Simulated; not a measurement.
System: CdTe, space group F-43m (No. 216).

Structure:
```yaml
crystal:
  lattice:
    - [0.00000, 3.27790, 3.27790]
    - [3.27790, 0.00000, 3.27790]
    - [3.27790, 3.27790, 0.00000]
  atoms:
    - { symbol: Cd, position: [0.00000, 0.00000, 0.00000] }
    - { symbol: Te, position: [0.75000, 0.75000, 0.75000] }
```

Method: all atoms of one element of a crystal moved along a line, all else fixed, by plane-wave density functional theory with PAW datasets, free energies less that of the undisturbed cell, pressure positive in compression; scalar-relativistic. Level: r2SCAN, no spin polarisation.

```csv
setting,value
wave cutoff,500 eV
k mesh,8×8×8
occupations,Gaussian
smearing width,0.05 eV
k shift,"(0, 0, 0) (mesh steps)"
start,relaxed
moved element,Te
direction,"(0.7071, 0.7071, 0) (Cartesian unit vector)"
```

Predict the energy change, force along the direction (sum over moved atoms) and pressure against displacement. The displacement takes the values −0.100, −0.050, 0.000, 0.025, 0.075 Å.

The energy rises on both sides of the starting structure, which is therefore the lowest of these points. The energy change is 0.0205 eV/cell at displacement −0.100 Å and 0.0115 eV/cell at 0.075 Å; the lowest computed point is at displacement 0.000 Å (0.0000 eV/cell), and no other minimum shows among the points. The force along the direction (sum over moved atoms) falls from 0.4137 eV/Å at displacement −0.100 Å to −0.3084 eV/Å at 0.075 Å, and changes sign near 0.000 Å. The pressure goes from 0.174 GPa at displacement −0.100 Å to 0.113 GPa at 0.075 Å, not monotonically, with a low of 0.034 GPa at 0.000 Å.

| displacement (Å) | energy change (eV/cell) | force along the direction (sum over moved atoms) (eV/Å) | pressure (GPa) |
| --- | --- | --- | --- |
| −0.100 | 0.0205 | 0.4137 | 0.174 |
| −0.050 | 0.0051 | 0.2049 | 0.069 |
| 0.000 | 0.0000 | 0.0000 | 0.034 |
| 0.025 | 0.0013 | −0.1022 | 0.043 |
| 0.075 | 0.0115 | −0.3084 | 0.113 |

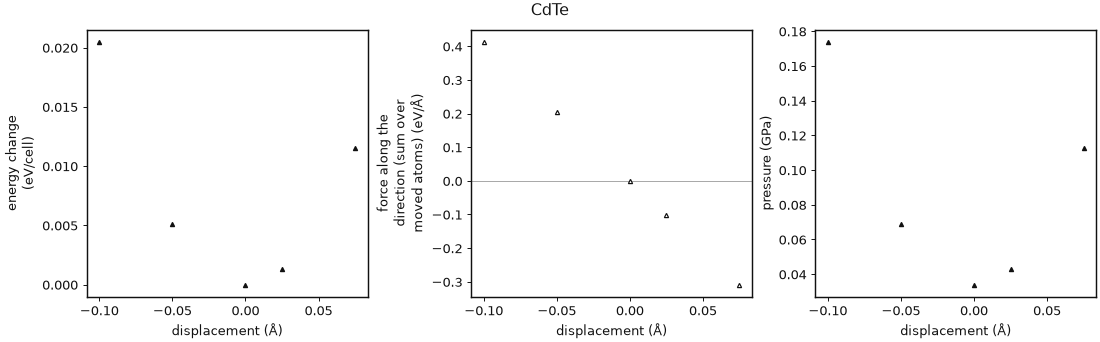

Cost: 5 of the runs behind this (r2SCAN single point; inputs of 2 atoms) took 4.5 to 80 s of wall time each (median 75 s), on 1 to 2 threads of Arm Neoverse V2 or Intel Xeon at 2.5 GHz (Skylake/Cascade Lake). Launch command of the longest: `dft run input.yaml --threads 1 --pin off --max-ram 2560MiB --backend cpu --events-out ev --progress --plain --runs-dir out`. The hosts were shared with other jobs. The program was a development build.
